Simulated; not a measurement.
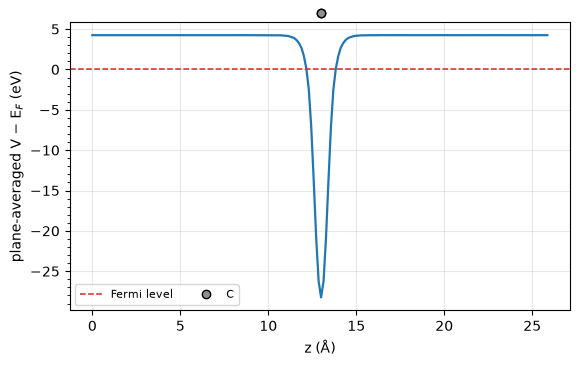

C (slab). Plane average of the electrostatic potential energy of an electron across the slab. Circles mark the heights of the atoms.

Level of theory: DFT PBE+D3(BJ), scalar-relativistic, plane waves, PAW.

Q: Read off the work function of this surface.

A: The potential is flat in the vacuum, 4.2 eV above the Fermi level; this is the work function, the same on both faces.

Q: How thick is the slab, and how wide the vacuum?

A: The outermost nuclei are 0.0 Å apart, in 1 atomic plane; the rest of the cell's height, 26.0 Å, is vacuum.

Timing: the PBE+D3(BJ) cell relaxation behind this needed 17 s of wall time on one thread of Intel Xeon Platinum 8175M (Skylake/Cascade Lake). Shared host; development build.
